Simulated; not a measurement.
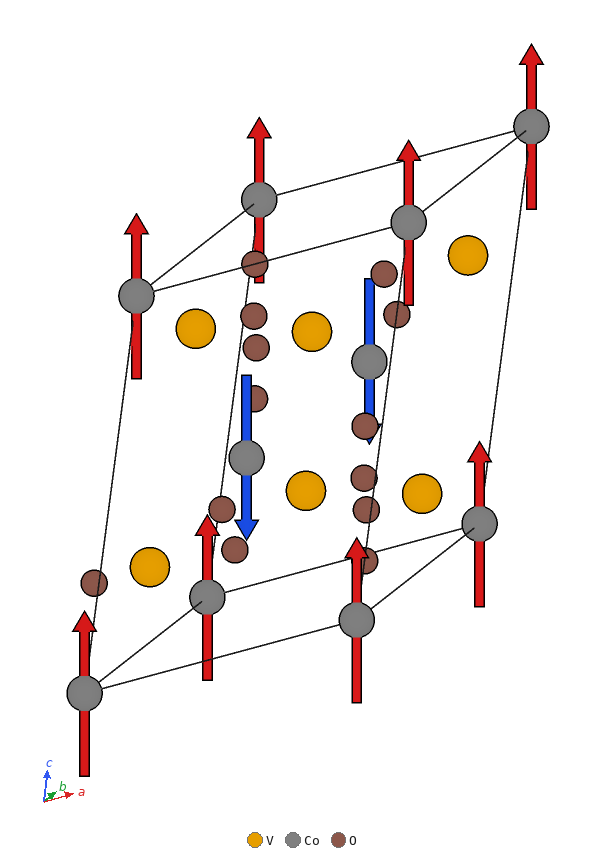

This spheres-only model is shown slightly off an axis. Atoms at the boundary of the cell (the run's own, in a reduced setting) (the box) are drawn once for each face, edge or corner they touch. Arrows are the site magnetic moments above 0.25 μB (those induced on non-metal atoms are left out); longer means larger, and red and blue are up and down (without spin-orbit coupling the axis itself is arbitrary).

This is one of several states within 2 meV/atom of each other for V2CoO6. Method used: DFT, PAW plane waves, PBE+U. It ran with a 420 eV plane-wave basis, k-points about 0.38 Å⁻¹ apart, Fermi-Dirac smearing of 0.1 eV, U = 7.64 eV and J = 0.84 eV on Co d, U = 6.78 eV and J = 0.71 eV on V d, collinear spins.

**Read the magnetic state from the picture.**

Antiferromagnetic (within this cell). Site moments: 1 Co +2.6 μB and 1 Co −2.6 μB. The net spin moment of the whole cell is 0.0 μB.

The geometry is that of a structure as deposited in the Crystallography Open Database, scaled to 103.4 % of the listed volume, without relaxation. A calculation with the program used it as input.

At this level of theory the cell isn't at rest (force components up to 0.7 eV/Å), so its distances can differ from those at equilibrium, the more so the softer the solid, and its magnetic state may change on relaxation.

Time and hardware: the run behind this (18 atoms in its input) took 3.1 min (wall time) on 4 threads (processor not recorded). The program was a development build.
